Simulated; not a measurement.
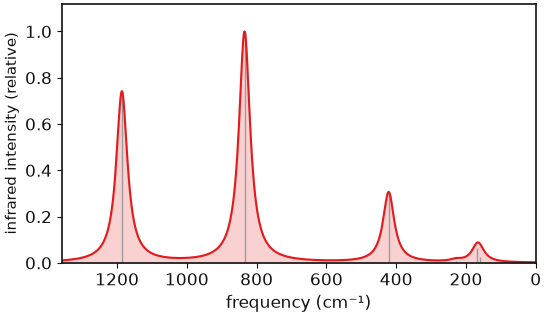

Plotted: infrared spectrum of the zone-centre phonons. Lines are broadened by Lorentzians of 39 cm⁻¹ full width; the spectrum is scaled to its strongest line. These are zero-field (TO) frequencies; inactive modes don't show.

Computed with an electronic-structure code: perturbation theory at the zone centre of a relaxed insulator, optical modes (intensities summed over a level), dielectric tensors and Born charges, a negative frequency is imaginary, spin-unpolarised plane waves. Level: PBEsol.

Q: For which of these solids was it computed?
A. GaP, P6_3mc (No. 186), 20.1 Å³/atom
B. SrAlSiH, P3m1 (No. 156), 18.4 Å³/atom
C. Al₂O₃, R-3c (No. 167), 8.6 Å³/atom

A: B, SrAlSiH: strongest line at 834.6, highest clear line at 1186.2 cm⁻¹. The others give: GaP, strongest line at 358.3, highest clear line at 358.3 cm⁻¹; Al₂O₃, strongest line at 556.4, highest clear line at 613.9 cm⁻¹.

For GaP, limits of the calculation: field response not settled on the k mesh.

For SrAlSiH, limits of the calculation: field response not settled on the k mesh.

Run times: 3 timed runs behind this (PBEsol phonon) took 62 s to 2.1 min of wall time each, on 2 to 4 threads of Arm Neoverse V1 or Arm Neoverse V2. Launch command of the longest: `dft run input.yaml --threads 2 --pin off --max-ram 2211MiB --backend cpu --events-out ev --progress --plain --runs-dir out`. The hosts were shared, and the program was a development build.
